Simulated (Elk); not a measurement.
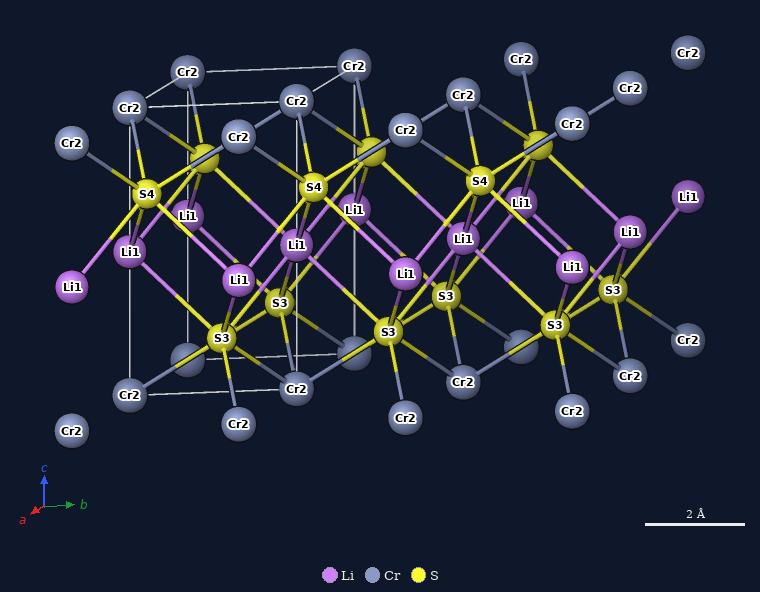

**Figure 1.** The structure (ball-and-stick view of the cell of the calculation, repeated 2 × 3 × 1, seen slightly off an axis; atoms are numbered from 1 in the order of the input).

Single-point calculation, with input and output: LiCrS₂ (part 1 of 2)

System: LiCrS₂ (P-3m1, 4 atoms in the cell).
Method: DFT, TB-mBJ exchange potential with LDA correlation, all-electron APW+lo, Dirac cores, scalar-relativistic bands (Elk 11.2.3 (patched build)).

The structure derives from an entry of the Crystallography Open Database. The run did not end well. It belongs to a series of runs on one base structure; here: TB-mBJ exchange potential. Figures and captions count atoms from 1; the log counts them from 0 in places.

Input file (elk.in):
```
tasks
  0
  21
  10

xctype
  100 208 12

rgkmax
  8.0

gmaxvr
  16.0

lmaxapw
  10

lmaxo
  7

lmaxi
  3

nrmtscf
  2.0

nempty
  8

epspot
  1e-06

epsengy
  0.001

maxscl
  150

hmaxvr
  6.0

lradstp
  4

swidth
  0.001

reducebf
  0.5

spinpol
  .true.

tforce
  .false.

sppath
  './'

avec
  6.53089038094 0.00000000000 0.00000000000
  -3.26544519057 5.65591697929 0.00000000000
  0.00000000000 0.00000000000 11.37615127025

atoms
  3
  'Li.in'
  1
  0.000000000000 0.000000000000 0.500000000000   0.000 0.000 0.000
  'Cr.in'
  1
  0.000000000000 0.000000000000 0.000000000000   0.000 0.000 -0.500
  'S.in'
  2
  0.333333333300 0.666666666700 0.224700000000   0.000 0.000 0.000
  0.666666666700 0.333333333300 0.775300000000   0.000 0.000 0.000

ngridk
  10 10 5

wplot
  120 100 1
  -0.55 0.3

plot1d
  9 30
  0.0000000000 0.0000000000 0.0000000000
  0.5000000000 -0.0000000000 0.0000000000
  0.3333333333 0.3333333333 0.0000000000
  0.0000000000 0.0000000000 0.0000000000
  0.0000000000 0.0000000000 0.5000000000
  0.5000000000 -0.0000000000 0.5000000000
  0.3333333333 0.3333333333 0.5000000000
  0.0000000000 0.0000000000 0.5000000000
  0.5000000000 -0.0000000000 0.5000000000
```

Run on 1 CPU thread, shared host.

Standard output:
```
┌─────────────────────────────────┐
│ Elk code version 11.2.3 started │
└─────────────────────────────────┘

┌──────────────────┐
│ Current task : 0 │
└──────────────────┘

Info(findsymcrys): atomic basis shift (lattice) :
   0.000000000       0.000000000      0.5000000000
See GEOMETRY.OUT for new atomic positions

Warning(init1): few empty states an atom for a second variation :    8.000000000
 they are its basis, with spin, DFT+U, afieldc (12 by default), in Hartree-Fock and RDMFT; 30 and more for pressures

Warning(linengy): could not find 3 linearisation energies in s.c. loop 20

Warning(linengy): could not find 3 linearisation energies in s.c. loop 22

Warning(linengy): could not find 1 linearisation energies in s.c. loop 33

Warning(linengy): could not find 4 linearisation energies in s.c. loop 34

Warning(linengy): could not find 3 linearisation energies in s.c. loop 35

Warning(linengy): could not find 1 linearisation energies in s.c. loop 36

Warning(linengy): could not find 4 linearisation energies in s.c. loop 37

Warning(linengy): could not find 5 linearisation energies in s.c. loop 38

Warning(occupy): minimum eigenvalue less than minimum linearisation energy :   -18.51798204      -4.702000000
 for s.c. loop 38

Warning(rhonorm): total charge density incorrect for s.c. loop 38
 Calculated :    26.96980640
 Required   :    59.00000000

Warning(linengy): could not find 4 linearisation energies in s.c. loop 39

Warning(occupy): minimum eigenvalue less than minimum linearisation energy :   -36.70238728      -4.702000000
 for s.c. loop 39

Warning(rhonorm): total charge density incorrect for s.c. loop 39
 Calculated :    27.98431824
 Required   :    59.00000000

Warning(linengy): could not find 5 linearisation energies in s.c. loop 40

Warning(occupy): minimum eigenvalue less than minimum linearisation energy :   -230.9425559      -4.702000000
 for s.c. loop 40

Warning(rhonorm): total charge density incorrect for s.c. loop 40
 Calculated :    31.92838360
 Required   :    59.00000000

Warning(linengy): could not find 5 linearisation energies in s.c. loop 41

Warning(occupy): minimum eigenvalue less than minimum linearisation energy :   -148.2593746      -4.702000000
 for s.c. loop 41

Warning(rhonorm): total charge density incorrect for s.c. loop 41
 Calculated :    15.08014453
 Required   :    59.00000000

Warning(linengy): could not find 4 linearisation energies in s.c. loop 42

Warning(occupy): minimum eigenvalue less than minimum linearisation energy :   -46.06629657      -4.702000000
 for s.c. loop 42

Warning(rhonorm): total charge density incorrect for s.c. loop 42
 Calculated :    23.98306148
 Required   :    59.00000000

Warning(linengy): could not find 4 linearisation energies in s.c. loop 43

Warning(occupy): minimum eigenvalue less than minimum linearisation energy :   -41.10726527      -4.702000000
 for s.c. loop 43

Warning(rhonorm): total charge density incorrect for s.c. loop 43
 Calculated :    8.149352604
 Required   :    59.00000000

Warning(rdirac): maximum iterations exceeded

Warning(rdirac): maximum iterations exceeded

Warning(rdirac): maximum iterations exceeded

Warning(linengy): could not find 5 linearisation energies in s.c. loop 44

Warning(occupy): minimum eigenvalue less than minimum linearisation energy :   -452.2084288      -4.702000000
 for s.c. loop 44

Warning(occupy): could not find Fermi energy

Warning(rhonorm): total charge density incorrect for s.c. loop 44
 Calculated :    17.96368758
 Required   :    59.00000000

Warning(rdirac): maximum iterations exceeded

Warning(rdirac): maximum iterations exceeded

Warning(rdirac): maximum iterations exceeded

Warning(rdirac): maximum iterations exceeded

Warning(rdirac): maximum iterations exceeded

Warning(rdirac): maximum iterations exceeded

Warning(linengy): could not find 5 linearisation energies in s.c. loop 45

Warning(occupy): minimum eigenvalue less than minimum linearisation energy :   -437.9688938      -4.702000000
 for s.c. loop 45

Warning(occupy): could not find Fermi energy

Warning(rhonorm): total charge density incorrect for s.c. loop 45
 Calculated :    4.082844574
 Required   :    59.00000000

Warning(rdirac): maximum iterations exceeded

Warning(rdirac): maximum iterations exceeded

Warning(rdirac): maximum iterations exceeded

Warning(rdirac): maximum iterations exceeded

Warning(rdirac): maximum iterations exceeded

Warning(rdirac): maximum iterations exceeded

Warning(linengy): could not find 4 linearisation energies in s.c. loop 46

Warning(occupy): minimum eigenvalue less than minimum linearisation energy :   -265.9589322      -4.702000000
 for s.c. loop 46

Warning(rhonorm): total charge density incorrect for s.c. loop 46
 Calculated :    4.050473442
 Required   :    59.00000000

Warning(rdirac): maximum iterations exceeded

Warning(rdirac): maximum iterations exceeded

Warning(rdirac): maximum iterations exceeded

Warning(rdirac): maximum iterations exceeded

Warning(rdirac): maximum iterations exceeded

Warning(linengy): could not find 4 linearisation energies in s.c. loop 47

Warning(occupy): minimum eigenvalue less than minimum linearisation energy :   -72.68306823      -4.702000000
 for s.c. loop 47

Warning(rhonorm): total charge density incorrect for s.c. loop 47
 Calculated :    12.01255977
 Required   :    59.00000000

Warning(rdirac): maximum iterations exceeded

Warning(rdirac): maximum iterations exceeded

Warning(rdirac): maximum iterations exceeded

Warning(linengy): could not find 5 linearisation energies in s.c. loop 48

Warning(occupy): minimum eigenvalue less than minimum linearisation energy :   -15.26400481      -4.702000000
 for s.c. loop 48

Warning(rhonorm): total charge density incorrect for s.c. loop 48
 Calculated :    22.00000119
 Required   :    59.00000000

Warning(rdirac): maximum iterations exceeded

Warning(rdirac): maximum iterations exceeded

Warning(linengy): could not find 3 linearisation energies in s.c. loop 49

Warning(occupy): minimum eigenvalue less than minimum linearisation energy :   -6.566350803      -4.702000000
 for s.c. loop 49

Warning(rhonorm): total charge density incorrect for s.c. loop 49
 Calculated :    39.15277334
 Required   :    59.00000000

Warning(linengy): could not find 2 linearisation energies in s.c. loop 50

Warning(occupy): minimum eigenvalue less than minimum linearisation energy :   -36.23124194      -4.702000000
 for s.c. loop 50

Warning(linengy): could not find 5 linearisation energies in s.c. loop 51

Warning(occupy): minimum eigenvalue less than minimum linearisation energy :   -3097201.007      -4.702000000
 for s.c. loop 51

Warning(occupy): could not find Fermi energy

Warning(occupy): not enough empty states for s.c. loop 51

Warning(rhonorm): total charge density incorrect for s.c. loop 51
 Calculated :    29.95321279
 Required   :    59.00000000

Warning(linengy): could not find 5 linearisation energies in s.c. loop 52

Error(genlofr): degenerate local-orbital radial functions
 for species 0
 atom 0
 and local-orbital 2
```

INFO.OUT (set-up, first and last loops):
```
┌─────────────────────────┐
│ Elk code version 11.2.3 │
└─────────────────────────┘

All units are atomic (Hartree, Bohr, etc.)

┌─────────────────────────────────────────────────┐
│ Ground-state run starting from atomic densities │
└─────────────────────────────────────────────────┘

Lattice vectors :
   6.530890381       0.000000000       0.000000000
  -3.265445191       5.655916979       0.000000000
   0.000000000       0.000000000       11.37615127

Reciprocal lattice vectors :
  0.9620717759      0.5554523988      -0.000000000
   0.000000000       1.110904798       0.000000000
   0.000000000      -0.000000000      0.5523120393

Unit cell volume      :    420.2142527
Brillouin zone volume :   0.5902946219

Muffin-tin inner radius fraction :   0.1000000000E-01

Nuclei treated as point charges

Species : 1 (Li)
 parameters loaded from : Li.in
 name : lithium
 nuclear charge    :   -3.000000000
 electronic charge :    3.000000000
 atomic mass :    12652.66898
 muffin-tin radius :    1.640000000
 number of radial points in muffin-tin :    597
 inner part over the whole radius :   0.9212177192E-02
 number on inner part of muffin-tin    :    409
 approximate nuclear radius :   0.4000070961E-04
 number of mesh points to nuclear radius :    171
 atomic positions (lattice), magnetic fields (Cartesian) :
  1 :   0.00000000  0.00000000  0.00000000    0.00000000  0.00000000  0.00000000

Species : 2 (Cr)
 parameters loaded from : Cr.in
 name : chromium
 nuclear charge    :   -24.00000000
 electronic charge :    24.00000000
 atomic mass :    94783.09202
 muffin-tin radius :    2.180000000
 number of radial points in muffin-tin :    997
 inner part over the whole radius :   0.9905394090E-02
 number on inner part of muffin-tin    :    713
 approximate nuclear radius :   0.6987106690E-04
 number of mesh points to nuclear radius :    360
 atomic positions (lattice), magnetic fields (Cartesian) :
  1 :   0.00000000  0.00000000  0.50000000    0.00000000  0.00000000 -0.50000000

Species : 3 (S)
 parameters loaded from : S.in
 name : sulphur
 nuclear charge    :   -16.00000000
 electronic charge :    16.00000000
 atomic mass :    58450.91931
 muffin-tin radius :    2.000000000
 number of radial points in muffin-tin :    797
 inner part over the whole radius :   0.9728460601E-02
 number on inner part of muffin-tin    :    565
 approximate nuclear radius :   0.6195814986E-04
 number of mesh points to nuclear radius :    277
 atomic positions (lattice), magnetic fields (Cartesian) :
  1 :   0.33333333 -0.33333333 -0.27530000    0.00000000  0.00000000  0.00000000
  2 :  -0.33333333  0.33333333  0.27530000    0.00000000  0.00000000  0.00000000

Total number of atoms per unit cell :    4
Total muffin-tin volume :    128.8940006
 ratio of muffin-tin to unit cell volume :   0.3067340048

Spin treatment :
 spin-polarised
 global magnetic field (Cartesian) :    0.000000000       0.000000000       0.000000000
 collinear magnetisation in z-direction

Number of Bravais lattice symmetries :   24
Number of crystal symmetries         :   12
Crystal has inversion symmetry
Real symmetric eigensolver will be used

k-point grid :     10    10     5
k-point offset :    0.000000000       0.000000000       0.000000000
k-point set is reduced with full crystal symmetry group
Total number of k-points :       58

Muffin-tin radius times maximum |G+k| :    8.000000000
 using average radius
Maximum |G+k| for APW functions       :    4.092071611
Maximum (1/2)|G+k|²                   :    8.372525036
Maximum |G| for potential and density :    16.00000000
Constant for pseudocharge density :    9
 order of it for each species :   16  16  16
 order of it for pair densities of each species (exact exchange by exxq0 0: 17) :    9  16  13
Radial integration step length :    4

G-vector grid sizes :     35    35    60
Number of G-vectors :    29097

Maximum angular momentum used for
 APW functions            :   10
 outer part of muffin-tin :    7
 inner part of muffin-tin :    3

Total nuclear charge    :   -59.00000000
Total core charge       :    30.00000000
Total valence charge    :    29.00000000
Total excess charge     :    0.000000000
Total electronic charge :    59.00000000

Effective Wigner radius, rₛ :    1.193557609

Number of empty states         :     32
Total number of valence states :     94
Total number of core states    :     30

Third-order local-orbitals added for an l without core states : T
Total number of local-orbitals :     42

Using Libxc version 7.0.0
Exchange-correlation functional :    100   208    12
 mgga_x_tb09; lda_c_pw
 gradient requirement :    6
 meta-GGA
 potential-only functional

Smearing type :    3
 Fermi-Dirac
Smearing width :   0.1000000000E-02
Effective electronic temperature (K) :    315.7750248

Mixing type :    3
 Broyden mixing, J. Phys. A: Math. Gen. 17, L317 (1984)

Kohn-Sham potential initialised from atomic data

┌──────────────────────────────┐
│ Self-consistent loop started │
└──────────────────────────────┘

┌─────────────────┐
│ Loop number : 1 │
└─────────────────┘

Energies :
 Fermi                       :    -0.45681429796483
 sum of occupied eigenvalues :     -1175.4285322016
 electron kinetic            :      1996.9194359434
 core electron kinetic       :      1794.8141994787
 Coulomb                     :     -3728.8135880455
 Coulomb potential           :     -2756.5453111215
 nuclear-nuclear             :     -265.78827530379
 electron-nuclear            :     -4175.4005057883
 Hartree                     :      712.37519304664
 Madelung                    :     -2350.5409324847
 xc potential                :     -415.77369835849
 xc effective B-field        :    -0.43705330451628E-02
 external B-field            :      0.0000000000000
 exchange                    :      0.0000000000000
 correlation                 :      0.0000000000000
 electron entropic           :    -0.39444128939023E-03
 total energy                :     -1731.8945465433
 (external B-field energy excluded from total)
```

The Elk run behind this (4 atoms in its input) lasted 32 min of wall time on one thread (processor not recorded).
